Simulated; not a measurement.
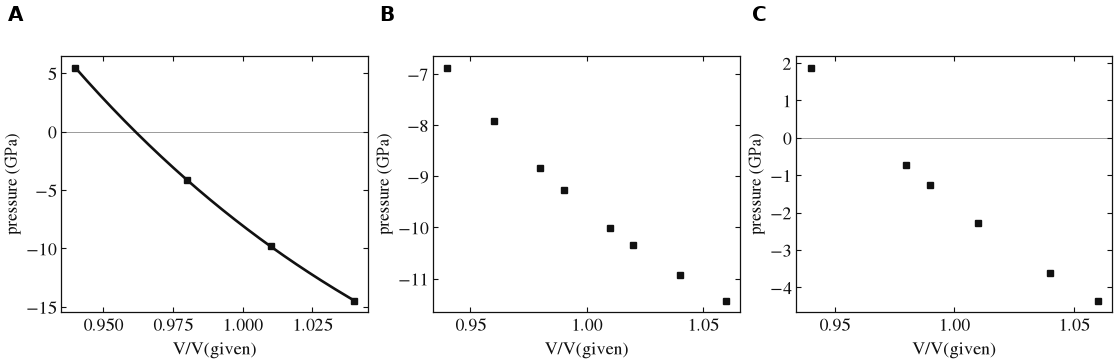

Each panel shows the pressure against V/V(given) for one of these solids: InP, Fm-3m (No. 225), 23.3 Å³/atom; Pd, Fm-3m (No. 225), 14.7 Å³/atom; Sn, I4_1/amd (No. 141), 27.0 Å³/atom.

How it was computed, with an electronic-structure code: periodic Kohn-Sham DFT of a crystal at fixed atoms, scaled to the stated factor times the given cell; pressure positive in compression, energy less spherical unpolarised free atoms. Level: LDA.

Match the panels to the solids.

Answer. A is Pd (pressure from −14.5 GPa to 5.5 GPa); B is InP (pressure from −11.431 GPa to −6.875 GPa); C is Sn (pressure from −4.358 GPa to 1.878 GPa).

For InP, limits of the calculation: the volumes run don't bracket the minimum of the energy, so any equilibrium value is extrapolated.

For Sn, limits of the calculation: PAW files made with PBE; field gradient without spin-orbit coupling on heavy atoms; no gap: field gradients move with the k mesh; the atomic fractions, and in a volume scan the shape, are frozen while scaling, which makes layered, chain and framework solids too stiff.

Cost: 18 timed runs behind this needed 4 to 20 s of wall time each (median 6.6 s), on one thread of various Arm Neoverse and Intel Xeon processors. Launch command: `dft run input.yaml --threads 1 --pin off --max-ram 3072MiB --backend cpu --events-out ev --progress --plain --runs-dir out`. The hosts were shared, so the times are rough. The program was a development build.
